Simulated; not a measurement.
# Calculations on Zn₁₅HgS₁₆

### Relaxation

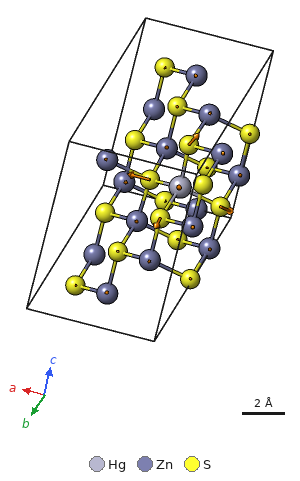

A relaxation of a defect cell of composition Zn₁₅HgS₁₆. The starting structure is drawn; orange arrows show the displacements, 5 times their true length.

Style: ball-and-stick. Shown: the cell of the calculation (origin shifted), from a free direction.

Case: Hg on a Zn site (a), charge +0, atoms relaxed at the host's cell.

These are results of an electronic-structure code, DFT PBE, scalar-relativistic, plane waves, PAW, not measurements.

Input
```yaml
crystal:
  lattice:
    - [5.4423087469, 5.4423087469, 5.4423087469]
    - [-5.4423087469, -5.4423087469, 5.4423087469]
    - [5.4423087469, -5.4423087469, -5.4423087469]
  atoms:
    - { symbol: Hg, position: [0.2484279023, 0.2416392507, 0.4956397986] }
    - { symbol: Zn, position: [0.5, 0.0, 0.5] }
    - { symbol: Zn, position: [0.25, 0.5, 0.25] }
    - { symbol: Zn, position: [0.5, 0.25, 0.25] }
    - { symbol: Zn, position: [0.75, 0.0, 0.25] }
    - { symbol: Zn, position: [0.75, 0.75, 0.5] }
    - { symbol: Zn, position: [0.0, 0.5, 0.5] }
    - { symbol: Zn, position: [0.25, 0.0, 0.75] }
    - { symbol: Zn, position: [0.25, 0.75, 0.0] }
    - { symbol: Zn, position: [0.5, 0.5, 0.0] }
    - { symbol: Zn, position: [0.75, 0.25, 0.0] }
    - { symbol: Zn, position: [0.0, 0.0, 0.0] }
    - { symbol: Zn, position: [0.0, 0.75, 0.25] }
    - { symbol: Zn, position: [0.5, 0.75, 0.75] }
    - { symbol: Zn, position: [0.75, 0.5, 0.75] }
    - { symbol: Zn, position: [0.0, 0.25, 0.75] }
    - { symbol: S, position: [0.2589805472, 0.2558865454, 0.7560493876] }
    - { symbol: S, position: [0.5, 0.0, 0.75] }
    - { symbol: S, position: [0.2513299923, 0.5002207628, 0.4997524581] }
    - { symbol: S, position: [0.4845399987, 0.2419464651, 0.4935174688] }
    - { symbol: S, position: [0.75, 0.0, 0.5] }
    - { symbol: S, position: [0.75, 0.75, 0.75] }
    - { symbol: S, position: [0.0, 0.5, 0.75] }
    - { symbol: S, position: [0.25, 0.0, 0.0] }
    - { symbol: S, position: [0.25, 0.75, 0.25] }
    - { symbol: S, position: [0.5, 0.5, 0.25] }
    - { symbol: S, position: [0.75, 0.25, 0.25] }
    - { symbol: S, position: [-0.0066428703, 0.0088665359, 0.2563866804] }
    - { symbol: S, position: [0.0, 0.75, 0.5] }
    - { symbol: S, position: [0.5, 0.75, 0.0] }
    - { symbol: S, position: [0.75, 0.5, 0.0] }
    - { symbol: S, position: [0.0, 0.25, 0.0] }
  host:
    lattice:
      - [0.0, 2.7211543734, 2.7211543734]
      - [2.7211543734, 0.0, 2.7211543734]
      - [2.7211543734, 2.7211543734, 0.0]
    atoms:
      - { symbol: Zn, position: [0.0, 0.0, 0.0] }
      - { symbol: S, position: [0.25, 0.25, 0.25] }
basis:
  ecutwfc: 420
  xc_grid: 2
kpoints:
  mp_grid: { grid: [2, 2, 2], shift: [0.5, 0.5, 0.5] }
hamiltonian:
  xc: pbe
scf:
  occupations: { method: gaussian, width: 0.01 }
output:
  forces: true
  stress: false
  eigenvalues: true
  charged_corrections:
    defect_position: [0.25, 0.25, 0.5]
    epsilon: [[9.3732, 0.0, 0.0], [0.0, 9.3732, 0.0], [0.0, 0.0, 9.3732]]
  write_density: true
  write_potential: true
  elf: true
  volumetric_format: npy
relax:
  adjacent_minimum: "off"
  f_tol: 0.025
  max_steps: 45
```

Launched with:
```bash
dft run input.yaml --threads 4 --pin off --max-ram 10240MiB --backend cpu --events-out ev --progress --plain --runs-dir out
```

Q: What did the optimiser do to the structure, and how much energy did it gain?

A: The energy falls by 1.177 eV per cell of the calculation in 3 accepted moves (4 points after the start). Largest force component: 2.7 eV/Å at the start, 0.0015 eV/Å at the end. 1 step only repeated the SCF at the same geometry. The atom that moves furthest is S20 (0.28 Å roughly along [3 1 1]). Largest moves by element: S 0.28 Å, Hg 0.07 Å, Zn 0.04 Å. The lattice vectors keep their values. Near-neighbour distances that change, for instance: Hg1–S20 2.231 → 2.533 Å, Hg1–S28 2.291 → 2.533 Å, Hg1–S17 2.380 → 2.534 Å, Hg1–S19 2.416 → 2.534 Å. Among the angles between lasting bonds that change: Hg1–S28–Zn5 115.4° → 105.9°, Zn12–S28–Zn13 104.8° → 112.8°, S20–Zn4–S27 111.9° → 105.4°.

### Relaxation

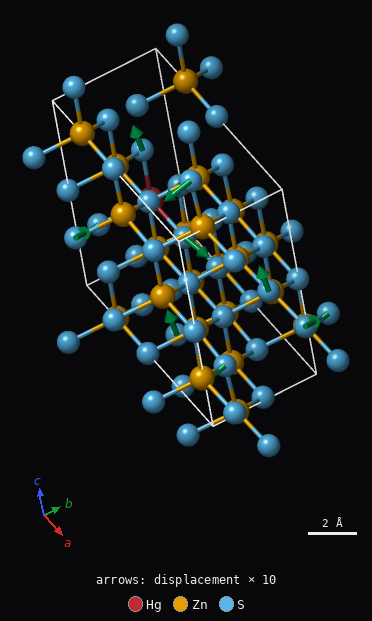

A relaxation of a defect cell of composition Zn$_{15}$HgS$_{16}$ (cell charge −1). The starting structure is drawn; green arrows show the displacements, 10 times their true length.

The picture is a ball-and-stick view of the cell of the calculation (origin shifted), seen slightly off an axis.

Case: Hg on a Zn site (a), charge -1, atoms relaxed at the host's cell.

All numbers below come from DFT PBE, scalar-relativistic, plane waves, PAW. (plane-wave cutoff 420 eV; k-point mesh 2 × 2 × 2; occupations gaussian; smearing width 0.01 eV; mesh shifted by (0.5, 0.5, 0.5); collinear spin; atoms relaxed in a fixed cell; force threshold 0.025 eV/Å; at most 45 steps)

Describe the change and its energy.

Answer. Over 3 geometry steps the energy falls by 0.187 eV per cell of the calculation. The largest force component goes from 0.66 to 0.0048 eV/Å. The atom that moves furthest is an S atom (0.16 Å roughly along +a). By element the largest moves are S 0.16 Å, Hg 0.02 Å, Zn 0.01 Å. The lattice vectors keep their values. Near-neighbour distances that change, for instance: Hg–S 2.496 → 2.664 Å, Hg–S 2.540 → 2.664 Å, S–Zn 2.362 → 2.301 Å, S–Zn 2.340 → 2.301 Å. Bond angles that change, for instance: Hg–S–Zn 107.5° → 103.0°, Zn–S–Zn 111.3° → 115.1°, Hg–S–Zn 106.6° → 102.9°. The run took 7.7 min on 4 threads of Arm Neoverse N1, with other jobs on the host, peak memory 2.6 GiB.

Limits of the set-up: the cell is charged, on a uniform background, and energies carry no finite-size correction.

### Defect

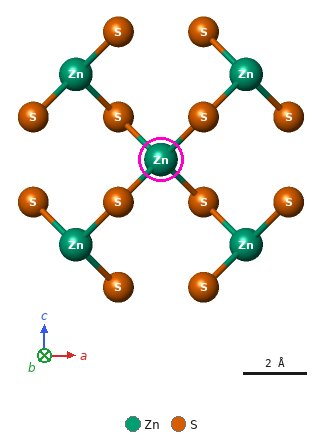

Perfect ZnS. Style: ball-and-stick. Shown: the atoms within 4.6 Å of one point, in a slice 4.2 Å thick across the line of sight, along the b axis.

Computed with DFT PBE, scalar-relativistic, plane waves, PAW. Settings: plane-wave cutoff 420 eV; k-point mesh 2 × 2 × 2; occupations gaussian; smearing width 0.01 eV; mesh shifted by (0.5, 0.5, 0.5); no spin polarisation. The cell is small and the k-mesh coarse, so the numbers are rough. The axes drawn are those of the host's conventional cell.

A zinc atom is replaced by mercury at the ringed place, in charge state 0. The supercell has 32 sites, and the atoms are relaxed at the host's cell.

**How do the neighbours respond?**

In the host the Zn atom has 4 S at 2.36 Å; the Hg atom ends with 4 S at 2.53 Å. Of the host's atoms, a sulfur atom moves furthest from its site, by 0.18 Å.

The relaxed defect, seen from the same direction:

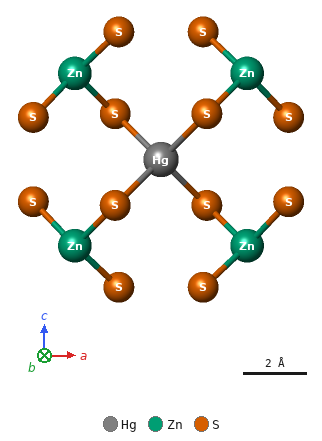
